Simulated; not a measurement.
**MoSe2 (R3m): bands and what follows from them**

What do the bands of MoSe2 (R3m) imply? The runs give effective masses.

Method: DFT PBE with spin–orbit coupling, plane waves, PAW.

2 further runs of the same task are left out: 1 that didn't finish, 1 set aside as unsound or not needed. Runs told in other sessions of the task aren't counted.

## 1. The starting structure

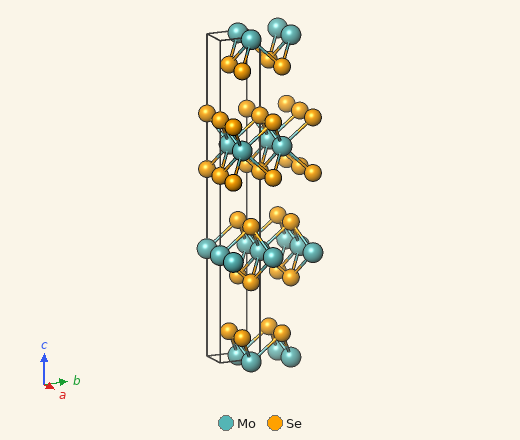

The starting structure, seen slightly off an axis (molybdenum teal, selenium orange). 2×2×1 cells are drawn. The cell drawn here is the conventional one.

Structure file:

```cif
data_structure
_symmetry_space_group_name_H-M 'P 1'
_symmetry_Int_Tables_number 1
_cell_length_a 6.7380
_cell_length_b 6.7380
_cell_length_c 6.7380
_cell_angle_alpha 28.278
_cell_angle_beta 28.278
_cell_angle_gamma 28.278
_cell_volume 60.67
loop_
_atom_site_label
_atom_site_type_symbol
_atom_site_fract_x
_atom_site_fract_y
_atom_site_fract_z
_atom_site_occupancy
Mo1 Mo 0.66684 0.66684 0.66684 1
Se1 Se 0.24727 0.24727 0.24727 1
Se2 Se 0.41966 0.41966 0.41966 1
```

Origin of the cell: volume kept, shape and atoms relaxed. At PBE, without spin–orbit coupling, an earlier run found 2.76 GPa for this cell of 20.222 Å³/atom (12×12×12 mesh), gap on the mesh 0.89 eV, no moment left.

## 2. Spin-orbit coupling: bands, spin texture

input.yaml

```yaml
crystal:
  lattice:
    - [1.6459478239, 0.9502884192, 6.464412367]
    - [-1.6459478239, 0.9502884192, 6.464412367]
    - [0.0, -1.9005768384, 6.464412367]
  atoms:
    - { symbol: Mo, position: [0.6668375762, 0.6668375762, 0.6668375762] }
    - { symbol: Se, position: [0.2472727986, 0.2472727986, 0.2472727986] }
    - { symbol: Se, position: [0.4196562919, 0.4196562919, 0.4196562919] }
basis:
  ecutwfc: 420
  ecutrho_ratio: 4
kpoints:
  mp_grid: { grid: [10, 10, 10] }
  band_path:
    path:
      - [[0.0, 0.0, 0.0], [-0.5, -0.5, -0.5], [-0.5, -0.18107327, -0.81892673]]
      - [[-0.18107327, 0.18107327, -0.5], [0.0, 0.0, -0.5], [0.0, 0.0, 0.0], [0.0, 0.34053663, -0.34053663]]
      - [[-0.34053663, 0.0, -0.65946337], [-0.5, 0.0, -0.5], [0.0, 0.0, 0.0]]
    npoints: 10
hamiltonian:
  xc: pbe
scf:
  occupations: { method: gaussian, width: 0.05 }
output:
  forces: true
  stress: true
  eigenvalues: true
  populations: true
  eigenstates:
    nscf_kmesh: { grid: [14, 14, 14] }
    de_dk: true
    e_range: [-2.5, 3.391766816998]
  write_density: true
  write_potential: true
  elf: true
  volumetric_format: npy
magnetization:
  noncollinear: true
  spin_orbit: true
```

Run with:

```bash
$ dft run input.yaml --threads 4 --pin off --max-ram 9216MiB --backend cpu --events-out ev --progress --plain --runs-dir out
```

Standard output:

```text
Warning: RAYON_NUM_THREADS=4 ignored (pool sized by the plan → 4); use --threads N
basis.fft_grid_basis auto: the FFT boxes are laid along the combinations [[1, -1, 0], [0, 1, 0], [0, -1, 1]] of the cell's own vectors, 3.292, 6.738 and 3.292 Å long. The dense box has 24×48×24 points. Along the cell's own vectors, as sized, it would have 48×48×48, 4.00 times as many. Of the 6 symmetry operations that the crystal satisfies within crystal.symmetry.tolerance (time reversal apart; of a slab, those that keep its plane) the dense box along the cell's own vectors carries 6, and the one as laid loses 4 of those. basis.fft_grid_basis: typed keeps the cell's own vectors: state it where this run's energies or levels are differenced outside the engine with another run's, or held beside a run that keeps those vectors. Those combinations have planes normal to reciprocal vector 3, as the cell's own vectors have. Each planar average written beside output.write_density, output.write_potential has a row for each plane of the box: 24. The volumetric files lie along those combinations, not along the cell's own vectors: a cube or XSF file states them, and fields.json those of NumPy files.
Engine: dft, x86_64-unknown-linux-gnu
Pseudopotentials: kind: paw_fr
Pseudopotential: Mo, paw_fr, valence charge 14, recommended cutoff 420 eV (normal), Mo.paw#standard-fr
Pseudopotential: Se, paw_fr, valence charge 16, recommended cutoff 420 eV (normal), Se.paw#standard-fr
Functional definition: PBE
  parameter kappa = 0.804
  parameter beta = 0.06672455060314922
  exchange = pbe_x(kappa = kappa, mu = beta*pi^2/3)
  correlation = pbe_c(beta = beta)
non-collinear run that drives no moment, with spin-orbit: no starting moment large enough to seed its density (crystal.atoms[].spin), no starting occupations that ask for one, no magnetisation constraint and no magnetic field, so the semilocal B_xc is pinned to zero
Crystal: 3 atoms, lattice volume = 60.667 Å³
Basis set: ecut = 420 eV, 1209 PW (Γ), FFT grids on a1−a2, a2, −a2+a3, exchange–correlation on 48×96×48 points (8 copies of the dense FFT grid, shifted against one another)
Bands: 56, of which v1, the nominal top of the filled ones, is band 46 counted from 1 (45 counted from 0)
Symmetry: 6 space group operations + 6 with time reversal
Magnetic group: BNS 160.66 (UNI 1296), of the structure as read, at distance tolerance 3.9e-5 Å
k-points: 116 of 1000 (time reversal used)
Projection manifold: j_resolved (fully-relativistic pseudo-atomic orbitals)
Non-local potential: Mo, projectors of the file, l = 0: 3, l = 1: 4, l = 2: 4, l = 3: 2
Non-local potential: Se, projectors of the file, l = 0: 2, l = 1: 4, l = 2: 6, l = 3: 2
PAW form: soft (Blöchl's): semilocal exchange-correlation on the pseudo side does not see the compensation charge
PAW one-centre angular grid: Mo, 590 points (default); XC on 64 Gauss nodes
PAW one-centre angular grid: Se, 590 points (default); XC on 96 Gauss nodes
Initial density: superposition of atomic densities (chi_scale 0.1, normalization cell, long waves kept (reshape's long-wave potential 0.09 eV rms))
Initial wavefunctions: pseudopotential atomic-orbital guess
Functional: x = pbe(κ = 0.804, μ = 0.2195149727645171), c = pbe(β = 0.06672455060314922)
SCF iter   1: F=—  HF=-15898.352061 eV  |F-HF|=—  |Δ(HF+E_count)|=         —  Δρ=4.07e-2  dr2=2.75e0  dr2_m=0.00e0 (ungated)  ethr=3.10e-3  |M|=0.00e0 ∫|m|=0.00e0 μB  |m|>n=0.0e0 m-floor=0.0e0 τ_xc=0.0e0  β_m=0.30  ⟨swp⟩=8.6  Hψ=30206  notcnv=0  defer=11
preconditioner: auto → Resta (q_TF=auto, 2.605 Å⁻¹)  ε∞=6.4  [insulator: Δε(μ)=0.753 eV  Ē_g=8.674 eV  σ=0.050 eV  W_gap=1.00  n_scr=22 (ndim 8)  ℏωp=20.2 eV  f_vac=0.017  D(μ)=0.00/eV (n_scr^D=0)  ε∞_Penn≈6.4]
spin=Noncollinear: Resta preconditioning applied to the charge; magnetization (m_x, m_y, m_z) channels mix plain (no charge-response kernel on spin).
SCF iter   2: F=—  HF=-15898.031252 eV  |F-HF|=—  |Δ(HF+E_count)|=   3.21e-1  Δρ=3.16e-2  dr2=1.37e0  dr2_m=0.00e0 (ungated)  ethr=3.10e-3  |M|=0.00e0 ∫|m|=0.00e0 μB  |m|>n=0.0e0 m-floor=0.0e0 τ_xc=0.0e0  β_m=0.65  ⟨swp⟩=2.0  Hψ=8427  notcnv=0  defer=240
SCF iter   3: F=—  HF=-15897.697268 eV  |F-HF|=—  |Δ(HF+E_count)|=   3.34e-1  Δρ=1.09e-2  dr2=2.05e-1  dr2_m=0.00e0 (ungated)  ethr=2.97e-3  |M|=0.00e0 ∫|m|=0.00e0 μB  |m|>n=0.0e0 m-floor=0.0e0 τ_xc=0.0e0  β_m=0.56  ⟨swp⟩=2.0  Hψ=8798  notcnv=0  defer=242
SCF iter   4: F=—  HF=-15897.673373 eV  |F-HF|=—  |Δ(HF+E_count)|=   2.39e-2  Δρ=3.91e-3  dr2=1.10e-2  dr2_m=0.00e0 (ungated)  ethr=4.46e-4  |M|=0.00e0 ∫|m|=0.00e0 μB  |m|>n=0.0e0 m-floor=0.0e0 τ_xc=0.0e0  β_m=0.78  ⟨swp⟩=2.0  Hψ=8393  notcnv=0  defer=240
SCF iter   5: F=—  HF=-15897.674540 eV  |F-HF|=—  |Δ(HF+E_count)|=   1.17e-3  Δρ=9.51e-4  dr2=2.48e-3  dr2_m=0.00e0 (ungated)  ethr=2.39e-5  |M|=0.00e0 ∫|m|=0.00e0 μB  |m|>n=0.0e0 m-floor=0.0e0 τ_xc=0.0e0  β_m=0.89  ⟨swp⟩=2.0  Hψ=9437  notcnv=0  defer=240
SCF iter   6: F=—  HF=-15897.674768 eV  |F-HF|=—  |Δ(HF+E_count)|=   2.28e-4  Δρ=3.33e-4  dr2=1.19e-4  dr2_m=0.00e0 (ungated)  ethr=5.38e-6  |M|=0.00e0 ∫|m|=0.00e0 μB  |m|>n=0.0e0 m-floor=0.0e0 τ_xc=0.0e0  β_m=0.94  ⟨swp⟩=2.0  Hψ=7878  notcnv=0  defer=240
SCF iter   7: F=—  HF=-15897.674896 eV  |F-HF|=—  |Δ(HF+E_count)|=   1.28e-4  Δρ=9.08e-5  dr2=5.81e-6  dr2_m=0.00e0 (ungated)  ethr=2.58e-7  |M|=0.00e0 ∫|m|=0.00e0 μB  |m|>n=0.0e0 m-floor=0.0e0 τ_xc=0.0e0  β_m=0.77  ⟨swp⟩=2.0  Hψ=11342  notcnv=0  defer=240
SCF iter   8: F=—  HF=-15897.674890 eV  |F-HF|=—  |Δ(HF+E_count)|=   6.38e-6  Δρ=4.59e-5  dr2=1.24e-6  dr2_m=0.00e0 (ungated)  ethr=1.26e-8  |M|=0.00e0 ∫|m|=0.00e0 μB  |m|>n=0.0e0 m-floor=0.0e0 τ_xc=0.0e0  β_m=0.88  ⟨swp⟩=2.0  Hψ=11360  notcnv=0  defer=240
SCF iter   9: F=—  HF=-15897.674894 eV  |F-HF|=—  |Δ(HF+E_count)|=   4.25e-6  Δρ=9.46e-6  dr2=8.00e-8  dr2_m=0.00e0 (ungated)  ethr=2.70e-9  |M|=0.00e0 ∫|m|=0.00e0 μB  |m|>n=0.0e0 m-floor=0.0e0 τ_xc=0.0e0  β_m=0.92  ⟨swp⟩=2.1  Hψ=11381  notcnv=0  defer=240
SCF iter  10: F=—  HF=-15897.674894 eV  |F-HF|=—  |Δ(HF+E_count)|=   9.37e-8  Δρ=4.48e-6  dr2=2.17e-8  dr2_m=0.00e0 (ungated)  ethr=1.74e-10  |M|=0.00e0 ∫|m|=0.00e0 μB  |m|>n=0.0e0 m-floor=0.0e0 τ_xc=0.0e0  β_m=0.79  ⟨swp⟩=2.0  Hψ=11366  notcnv=0  defer=240
SCF iter  11: F=—  HF=-15897.674894 eV  |F-HF|=—  |Δ(HF+E_count)|=   3.52e-9  Δρ=2.17e-6  dr2=2.57e-9  dr2_m=0.00e0 (ungated)  ethr=4.71e-11  |M|=0.00e0 ∫|m|=0.00e0 μB  |m|>n=0.0e0 m-floor=0.0e0 τ_xc=0.0e0  β_m=0.90  ⟨swp⟩=2.0  Hψ=11360  notcnv=0  defer=240
SCF iter  12: F=—  HF=-15897.674894 eV  |F-HF|=—  |Δ(HF+E_count)|=   3.78e-9  Δρ=4.53e-7  dr2=1.80e-10  dr2_m=0.00e0 (ungated)  ethr=5.58e-12  |M|=0.00e0 ∫|m|=0.00e0 μB  |m|>n=0.0e0 m-floor=0.0e0 τ_xc=0.0e0  β_m=0.95  ⟨swp⟩=3.0  Hψ=10738  notcnv=0  defer=240
SCF iter  13: F=—  HF=-15897.674894 eV  |F-HF|=—  |Δ(HF+E_count)|=  1.75e-10  Δρ=1.72e-7  dr2=3.51e-11  dr2_m=0.00e0 (ungated)  ethr=1.00e-12  |M|=0.00e0 ∫|m|=0.00e0 μB  |m|>n=0.0e0 m-floor=0.0e0 τ_xc=0.0e0  β_m=0.97  ⟨swp⟩=2.0  Hψ=7847  notcnv=0  defer=240
SCF iter  14: F=—  HF=-15897.674894 eV  |F-HF|=—  |Δ(HF+E_count)|=  1.46e-11  Δρ=1.42e-7  dr2=2.74e-11  dr2_m=0.00e0 (ungated)  ethr=1.00e-12  |M|=0.00e0 ∫|m|=0.00e0 μB  |m|>n=0.0e0 m-floor=0.0e0 τ_xc=0.0e0  β_m=0.80  ⟨swp⟩=12.2  Hψ=29255  notcnv=0
SCF iter  15: F=-15897.674894 eV  HF=-15897.674894 eV  |F-HF|=3.64e-12  |Δ(HF+E_count)|=  3.64e-12  Δρ=4.40e-8  dr2=2.19e-12  dr2_m=0.00e0 (ungated)  ethr=1.00e-12  |M|=0.00e0 ∫|m|=0.00e0 μB  |m|>n=0.0e0 m-floor=0.0e0 τ_xc=0.0e0  ⟨swp⟩=4.0  Hψ=24677  notcnv=0
SCF 1 converged in 15 iterations: F = -15897.674894 eV  dr2 = 2.19e-12
NSCF: frozen V_eff on 73 k-points
NSCF: frozen V_eff on 288 k-points
SCF converged after 15 iterations
Magnetization: |M| = 0.0000 μB,  M = (+0.0000, +0.0000, +0.0000) μB
Absolute magnetization: 0.0000 μB (∫|m|)
  site 0: m = (+0.0000, +0.0000, +0.0000) μB, |m| = 0.0000 μB  (R = 1.04 Å)
  site 1: m = (+0.0000, +0.0000, +0.0000) μB, |m| = 0.0000 μB  (R = 1.04 Å)
  site 2: m = (+0.0000, +0.0000, +0.0000) μB, |m| = 0.0000 μB  (R = 1.04 Å)
Free energy (F): -15897.674894 eV
Harris-Foulkes:  -15897.674894 eV  (|F-HF|=3.64e-12)
Internal energy: -15897.674894 eV  (E = F + TS)
E sigma→0 (E₀):  -15897.674894 eV
Fermi energy:    12.824388 eV
--- Per-component energies (eV) ---
  E_band       = -815.363939
  E_kinetic    = 679.852835
  E_local      = -5889.924691  (includes V_loc(G=0)·N_el)
  E_nonlocal   = -1047.758061
  E_hartree    = 2788.124352
  E_xc         = -393.034206
  E_vxc        = -426.943099  (∫ρ·V_xc dr)
  E_paw        = -7025.937272  (= ΣΔE_a)
  E_vpaw       = 293.161472  (= ΣTr[D̂ρ^β])
  E_aug_tail   = -0.001126  (compensation charges beyond the density's cutoff)
  E_ewald      = -5008.996726
  E_smearing   = -0.000000  (= −TS)
  E_closure    = -0.000000  (closes the sum)
  Σ components = -15897.674894   (vs F -15897.674894, Δ=0.00e0)
--- Forces (eV/Å), atoms counted from 1 ---
  atom   1  Mo     0.00000000    -0.00000000     0.00083507
  atom   2  Se     0.00000000    -0.00000000    -0.00133317
  atom   3  Se     0.00000000     0.00000000     0.00049820
  max |Σ_I F_I| component: 9.82e-8 eV/Å
--- Stress (GPa, compression-positive) ---
        2.835203       0.000000       0.000000
        0.000000       2.835203       0.000000
        0.000000       0.000000       2.692553
  P = ⅓ Tr σ = 2.7877 GPa (27.877 kbar)
--- Band table (eV; the first three rows and the last of 116) ---
  k-point 0: bands = ["-48.7716", "-48.7716", "-35.8940", "-35.8940", "-35.8923", "-35.8923", "-35.8605", "-35.8605", "-35.8570", "-35.8570", "-35.0078", "-35.0078", "-35.0065", "-35.0065", "-34.9798", "-34.9798", "-34.9769", "-34.9769", "-34.9642", "-34.9642", "-34.9605", "-34.9605", "-24.5314", "-24.5314", "-22.0959", "-22.0959", "-21.9601", "-21.9601", "-2.4197", "-2.4197", "-1.0483", "-1.0483", "5.9467", "5.9467", "9.8989", "9.8989", "9.9048", "9.9048", "10.7551", "10.7551", "10.9669", "10.9669", "11.3071", "11.3071", "11.5980", "11.5980", "14.6924", "14.6924", "14.9554", "14.9554", "15.1176", "15.1176", "15.3327", "15.3327", "17.6741", "17.6741"]
  k-point 1: bands = ["-48.7693", "-48.7693", "-35.8938", "-35.8938", "-35.8922", "-35.8922", "-35.8605", "-35.8604", "-35.8571", "-35.8569", "-35.0076", "-35.0075", "-35.0062", "-35.0062", "-34.9798", "-34.9798", "-34.9769", "-34.9769", "-34.9642", "-34.9640", "-34.9605", "-34.9603", "-24.5381", "-24.5381", "-22.0984", "-22.0984", "-21.9768", "-21.9768", "-2.2785", "-2.2785", "-0.9836", "-0.9836", "6.1247", "6.1250", "9.5523", "9.5536", "10.0355", "10.0356", "10.2922", "10.2964", "10.6543", "10.6557", "11.2961", "11.3016", "11.7985", "11.7988", "14.5158", "14.5267", "14.6115", "14.6220", "14.9769", "15.0168", "15.0706", "15.1078", "18.4161", "18.4163"]
  k-point 2: bands = ["-48.7634", "-48.7634", "-35.8934", "-35.8934", "-35.8918", "-35.8918", "-35.8605", "-35.8602", "-35.8570", "-35.8568", "-35.0070", "-35.0069", "-35.0057", "-35.0056", "-34.9799", "-34.9799", "-34.9770", "-34.9770", "-34.9641", "-34.9637", "-34.9603", "-34.9600", "-24.5559", "-24.5559", "-22.1094", "-22.1093", "-22.0153", "-22.0153", "-1.8818", "-1.8814", "-0.8029", "-0.8023", "6.5775", "6.5811", "8.7398", "8.7419", "9.3638", "9.3777", "10.1458", "10.1506", "10.4200", "10.4240", "11.2089", "11.2158", "11.4364", "11.4464", "13.7299", "13.7361", "14.5742", "14.5852", "14.8331", "14.8341", "15.3842", "15.3897", "19.2746", "19.2758"]
  k-point 115: bands = ["-48.7716", "-48.7716", "-35.8940", "-35.8940", "-35.8923", "-35.8923", "-35.8605", "-35.8605", "-35.8570", "-35.8570", "-35.0078", "-35.0078", "-35.0064", "-35.0064", "-34.9798", "-34.9798", "-34.9768", "-34.9768", "-34.9641", "-34.9641", "-34.9605", "-34.9605", "-24.5314", "-24.5314", "-22.0959", "-22.0959", "-21.9601", "-21.9601", "-2.1181", "-2.1181", "-1.4966", "-1.4966", "7.0982", "7.0982", "8.9788", "8.9788", "9.8869", "9.8869", "9.9010", "9.9010", "10.8042", "10.8042", "10.9995", "10.9995", "12.4103", "12.4103", "14.8249", "14.8249", "14.9410", "14.9410", "15.0803", "15.0803", "15.1713", "15.1713", "18.2046", "18.2046"]
--- Löwdin populations: 3 sites ---
  site symbol       q [e]
     0     Mo     13.7642
     1     Se     16.0373
     2     Se     16.0322
  spilling = 0.003617 (of n_electrons = 46.000000)
--- Fermi surface from the table of eigenstates not read: on its mesh, or on one of the eight of every second point, the electrons fill whole bands (an insulator's do; a metal wants a denser output.eigenstates.nscf_kmesh) ---
```

Wall time 4.2 min (4 threads of AMD EPYC (Zen 3), shared host); peak memory 1.5 GiB.

Result: volume 20.222 Å³/atom, pressure 2.79 GPa, mesh gap 0.83 eV.

Band energies at the corners of the path (eV from the valence-band top), the four nearest on each side:

```tsv
point	filled	empty
Γ	-1.10 -1.10 -0.81 -0.81	2.28 2.28 2.54 2.54
T	-1.41 -1.41 0.00 0.00	2.42 2.42 2.53 2.53
H2	-2.50 -2.48 -0.49 -0.30	1.16 1.18 2.05 2.07
H0	-2.50 -2.48 -0.49 -0.30	1.16 1.18 2.05 2.07
L	-1.23 -1.23 -0.90 -0.90	1.57 1.57 1.84 1.84
S0	-2.55 -2.54 -0.48 -0.29	1.13 1.16 2.06 2.07
S2	-2.55 -2.54 -0.48 -0.29	1.13 1.16 2.06 2.07
F	-1.18 -1.18 -1.03 -1.03	1.52 1.52 2.01 2.01
```

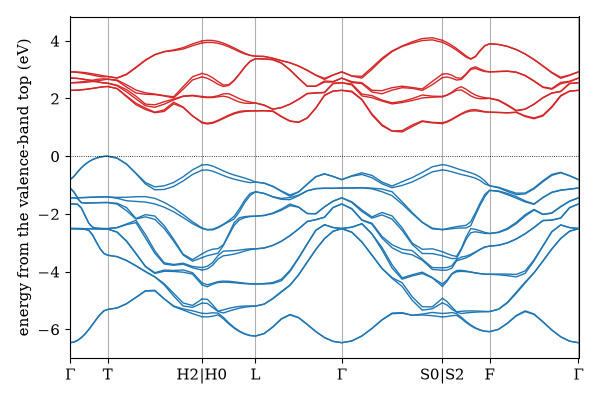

Bands along the path; filled bands blue, empty bands red. Levels are joined in order of energy over 10 intervals a leg, so crossings can look like kinks. Deeper bands lie below the window.

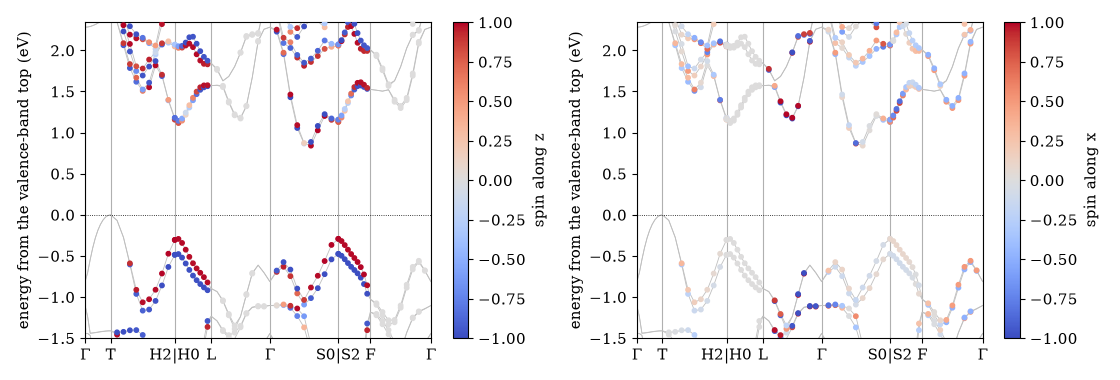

Expectation values of the Pauli matrices (σz, σx) on the bands near the valence-band top; degenerate levels carry no dot, and pale dots have little spin along that axis.

The maps below are laid out on this run's own conventional cell (a, b, c = 3.292, 3.292, 19.393 Å).

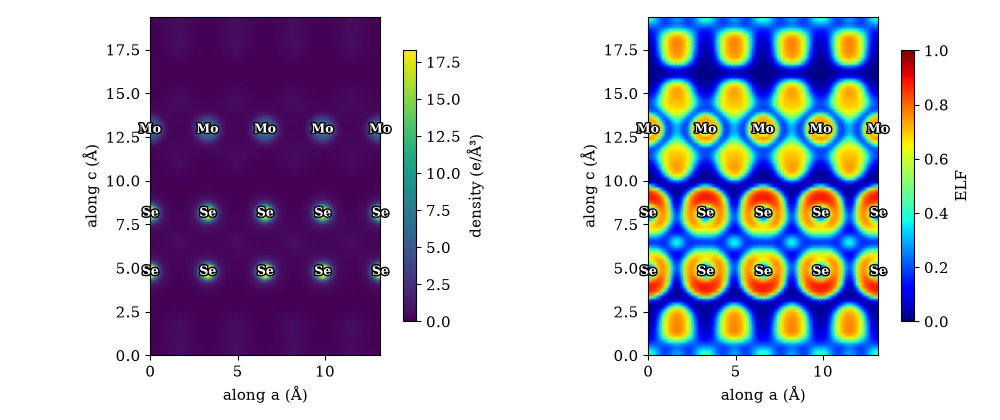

Density (left) and ELF (right) in a lattice plane of the grid's cell (edges 3.29 and 19.39 Å, at 0.000 of the third edge), which holds Mo and Se. Only atoms in the plane are labelled; the density scale stops at 18.28 e/Å³. Both are smooth fields of the valence electrons: close to the nuclei they are not physical.

Outside the cores ELF peaks at 0.89 beside Se, off the lines to its neighbours, 0.9 Å from Se; 0.79 on the Se–Mo line, 0.8 Å from Se; 0.79 in the shell around Se, 0.8 Å from Se.

(Continued in part 2 of 2.)
